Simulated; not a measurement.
Run report: H2S, single-point calculation

System: H2S (Fm-3m, 3 atoms in the cell).
Method: DFT LDA, scalar-relativistic, plane waves, PAW, spin-polarised.

The structure derives from a Materials Project entry. It belongs to a series of runs on one base structure; here: as before, with the keys of group disp set back to the reference's. Figures and captions count atoms from 1; the log counts them from 0 in places.

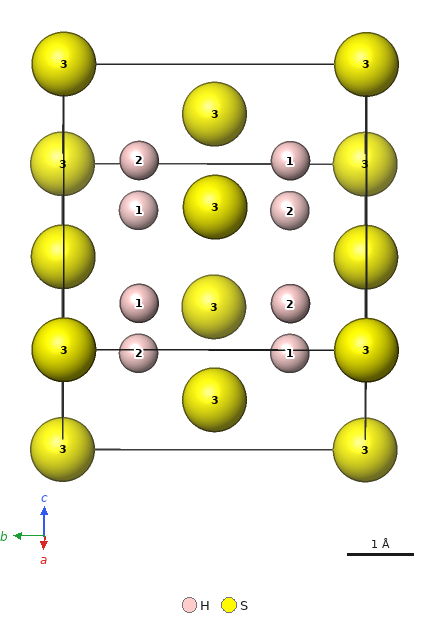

Fig. 1: The structure (ball-and-stick view of the cell 4 times as large as that of the calculation, set on its symmetry axes, seen at an oblique angle; atoms are numbered from 1 in the order of the input).

### Input
```yaml
crystal:
  lattice:
    - [0.0, 2.295309, 2.295309]
    - [2.295309, 0.0, 2.295309]
    - [2.295309, 2.295309, 0.0]
  atoms:
    - { symbol: H, position: [0.75, 0.75, 0.75] }
    - { symbol: H, position: [0.25, 0.25, 0.25] }
    - { symbol: S, position: [0.0, 0.0, 0.0] }
basis:
  ecutwfc: 420
kpoints:
  mp_grid: { grid: [6, 6, 6] }
hamiltonian:
  xc: pw92
scf:
  occupations: { method: gaussian, width: 0.1 }
  max_iter: 74
output:
  forces: true
  stress: true
  eigenvalues: true
magnetization:
  spin_polarized: true
```

Run on 1 thread of an x86-64 CPU, shared host.

Launch command:
```bash
dft run input.yaml --threads 1 --pin off --max-ram 1331MiB --backend cpu --events-out ev --progress --plain --runs-dir out
```

### Output
```
Engine: dft, x86_64-unknown-linux-gnu
Pseudopotentials: kind: paw
Pseudopotential: H, paw, valence charge 1, recommended cutoff 420 eV (normal), H.paw
Pseudopotential: S, paw, valence charge 6, recommended cutoff 420 eV (normal), S.paw
Functional definition: SPW92
  exchange = slater_x
  correlation = pw_c
Crystal: 3 atoms, lattice volume = 24.185 Å³
Basis set: ecut = 420 eV, 459 PW (Γ)
Bands: 8, of which v1, the nominal top of the filled ones, is band 4 counted from 1 (3 counted from 0)
Symmetry: 48 space group operations
Space group: Fm-3m (ITA 225), of the structure as read, at distance tolerance 2.9e-5 Å
k-points: 16 of 216
Non-local potential: H, projectors of the file, l = 0: 2, l = 1: 1
Non-local potential: S, projectors of the file, l = 0: 2, l = 1: 2, l = 2: 2
PAW form: soft (Blöchl's): semilocal exchange-correlation on the pseudo side does not see the compensation charge
PAW frozen core: S, regenerated for the run's functional, and the local potential with it (the file was generated under x = pbe(κ = 0.804, μ = 0.2195149727645171), c = pbe(β = 0.06672455060314922))
PAW one-centre angular grid: H, 110 points (default); XC on 64 Gauss nodes
PAW one-centre angular grid: S, 110 points (default); XC on 64 Gauss nodes
Initial density: superposition of atomic densities (chi_scale 0.1, normalization cell, long waves kept (reshape's long-wave potential 0.00 eV rms))
Initial wavefunctions: pseudopotential atomic-orbital guess
Functional: x = slater, c = lda
iter 1 solved again at ethr=1.10e-3 eV; its pass at ethr=3.10e-3 eV (dr2=8.80e-2 eV) is discarded
SCF iter   1: F=—  HF=-898.359985 eV  |F-HF|=—  |Δ(HF+E_count)|=         —  Δρ=2.59e-2 (↑2.59e-2 ↓2.44e-2)  dr2=4.54e-2  dr2_m=1.28e-1  M=0.853 μB ∫|m|=0.853 μB  ethr=1.10e-3  ⟨swp⟩=1.0  Hψ=1212  notcnv=0
Mixer restart at iter 1: flushing history
SCF iter   2: F=—  HF=-898.813899 eV  |F-HF|=—  |Δ(HF+E_count)|=         —  Δρ=2.17e-2 (↑1.85e-2 ↓2.17e-2)  dr2=8.30e-2  dr2_m=6.90e-2  M=0.198 μB ∫|m|=0.202 μB  β_m=0.30  ethr=5.67e-4  ⟨swp⟩=3.6  Hψ=918  notcnv=0
preconditioner: auto → none  [metal: Δε(μ)=0.055 eV  Ē_g=12.909 eV  σ=0.100 eV  W_gap=0.30  n_scr=0 (ndim 8)  ℏωp=21.4 eV  f_vac=0.000  D(μ)=0.60/eV (n_scr^D=0)]
SCF iter   3: F=—  HF=-898.835381 eV  |F-HF|=—  |Δ(HF+E_count)|=   2.15e-2  Δρ=1.46e-2 (↑1.35e-2 ↓1.46e-2)  dr2=2.19e-2  dr2_m=3.71e-2  M=0.181 μB ∫|m|=0.184 μB  β_m=0.52  ethr=5.67e-4  ⟨swp⟩=1.8  Hψ=445  notcnv=0  defer=1
SCF iter   4: F=—  HF=-898.874236 eV  |F-HF|=—  |Δ(HF+E_count)|=   3.89e-2  Δρ=5.03e-3 (↑4.96e-3 ↓5.03e-3)  dr2=8.67e-4  dr2_m=5.25e-3  M=0.110 μB ∫|m|=0.111 μB  β_m=0.63  ethr=2.74e-4  ⟨swp⟩=1.5  Hψ=304  notcnv=0  defer=1
SCF iter   5: F=—  HF=-898.881777 eV  |F-HF|=—  |Δ(HF+E_count)|=   7.54e-3  Δρ=1.40e-3 (↑1.39e-3 ↓1.40e-3)  dr2=5.81e-5  dr2_m=4.11e-4  M=0.044 μB ∫|m|=0.046 μB  β_m=0.81  ethr=1.08e-5  ⟨swp⟩=2.1  Hψ=363  notcnv=0  defer=1
Mixer restart at iter 5: flushing history
SCF iter   6: F=—  HF=-898.882495 eV  |F-HF|=—  |Δ(HF+E_count)|=         —  Δρ=8.96e-5 (↑8.96e-5 ↓8.96e-5)  dr2=6.67e-6  dr2_m=0.00e0  M=0.000 μB ∫|m|=0.000 μB  β_m=0.81  ethr=7.26e-7  ⟨swp⟩=5.4  Hψ=769  notcnv=0
SCF iter   7: F=—  HF=-898.882495 eV  |F-HF|=—  |Δ(HF+E_count)|=   4.49e-8  Δρ=4.45e-5 (↑4.45e-5 ↓4.45e-5)  dr2=1.98e-6  dr2_m=0.00e0  M=0.000 μB ∫|m|=0.000 μB  β_m=0.74  ethr=8.34e-8  ⟨swp⟩=1.3  Hψ=266  notcnv=0
SCF iter   8: F=—  HF=-898.882495 eV  |F-HF|=—  |Δ(HF+E_count)|=   5.30e-7  Δρ=1.45e-5 (↑1.45e-5 ↓1.45e-5)  dr2=2.13e-7  dr2_m=0.00e0  M=0.000 μB ∫|m|=0.000 μB  β_m=0.69  ethr=2.47e-8  ⟨swp⟩=2.4  Hψ=180  notcnv=0
SCF iter   9: F=-898.882495 eV  HF=-898.882495 eV  |F-HF|=7.06e-9  |Δ(HF+E_count)|=   4.87e-8  Δρ=3.64e-6 (↑3.64e-6 ↓3.64e-6)  dr2=1.30e-8  dr2_m=0.00e0  M=0.000 μB ∫|m|=0.000 μB  ethr=1.25e-9  ⟨swp⟩=3.0  Hψ=320  notcnv=0
SCF 1 converged in 9 iterations: F = -898.882495 eV  dr2 = 1.30e-8
  greatest PAW one-centre occupation: 0.866 electrons in one spin orbital (limit 2), on the S atom at site 2 (counted from 0), in its partial waves of l = 0
```

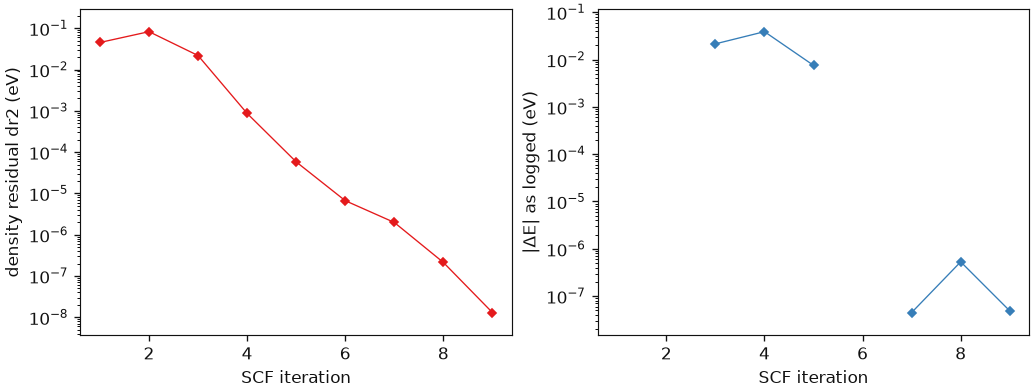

Fig. 2: Convergence of the self-consistent field: density residual dr2 and size of the energy change against the SCF iteration. The residual falls almost steadily, with no more than small rises.

```
SCF converged after 9 iterations
Magnetization: 0.0000 μB (4.0000 up, 4.0000 down)
Absolute magnetization: 0.0000 μB (∫|ρ↑−ρ↓|)
Spin contamination: 0.0000 ħ² per cell (⟨S²⟩ above its minimum at these occupations)
Per-site moments (μB) at R_I (Å): [(0.0, 0.8199658102082106), (0.0, 0.8199658102082107), (0.0, 0.8199658102082106)]
Free energy (F): -898.882495 eV
Harris-Foulkes:  -898.882495 eV  (|F-HF|=7.06e-9)
Internal energy: -898.876189 eV  (E = F + TS)
E sigma→0 (E₀):  -898.879342 eV
Entropy (-TS):   -0.006306 eV (-2.102 meV/atom)
Fermi energy:    6.128150 eV
--- Per-component energies (eV) ---
  E_band       = -1.280631
  E_kinetic    = 129.812833
  E_local      = -96.361311  (includes V_loc(G=0)·N_el)
  E_nonlocal   = 32.248965
  E_hartree    = 24.351687
  E_xc         = -112.922810
  E_vxc        = -109.461560  (∫ρ·V_xc dr)
  E_paw        = -569.302954  (= ΣΔE_a)
  E_vpaw       = -6.220817  (= ΣTr[D̂ρ^β])
  E_aug_tail   = -0.001627  (compensation charges beyond the density's cutoff)
  E_ewald      = -306.854169
  E_core_change = 0.153198  (= ΣΔE_core)
  E_smearing   = -0.006306  (= −TS)
  E_closure    = -0.000000  (closes the sum)
  Σ components = -898.882495   (vs F -898.882495, Δ=0.00e0)
--- Forces (eV/Å), atoms counted from 1 ---
  atom   1  H      0.00000000     0.00000000     0.00000000
  atom   2  H      0.00000000    -0.00000000     0.00000000
  atom   3  S     -0.00000000     0.00000000     0.00000000
  max |Σ_I F_I| component: 3.47e-18 eV/Å
--- Stress (GPa, compression-positive) ---
       -2.616696       0.000000       0.000000
        0.000000      -2.616696       0.000000
       -0.000000      -0.000000      -2.616696
  P = ⅓ Tr σ = -2.6167 GPa (-26.167 kbar)
--- Band table (eV; the first three rows and the last of 32) ---
  k-point 0 ↑: bands = ["-9.9054", "6.4632", "6.4632", "6.4632", "7.8533", "8.9099", "14.4546", "14.4546"]
  k-point 1 ↑: bands = ["-9.4360", "3.4737", "6.1891", "6.1891", "6.9299", "10.7856", "15.0372", "15.0372"]
  k-point 2 ↑: bands = ["-8.1575", "-0.3492", "5.7447", "5.7447", "5.9785", "12.4020", "14.8537", "14.8537"]
  k-point 15 ↓: bands = ["-5.7294", "-1.6871", "0.4107", "3.1719", "8.2430", "12.0945", "12.9562", "18.6359"]
```

### Results in brief

| quantity | value |
| --- | --- |
| outcome | converged |
| space group (tolerance 0.01 Å) | Fm-3m (225) |
| electrons treated | 8 |
| free energy | −898.8825 eV |
| Fermi energy | 6.128 eV |
| gap on the k-point mesh | none (metallic) |
| net moment of the cell | 0.00 μB |
| integrated absolute moment | 0.00 μB |
| pressure | −2.62 GPa |
| largest force (length of the vector) | under 0.001 eV/Å |
| wall time | 2.4 s |
| peak memory | 0.25 GiB |

### Notes

The program warns: spin is on but no starting moments are given; the state was not tested for a lower one.
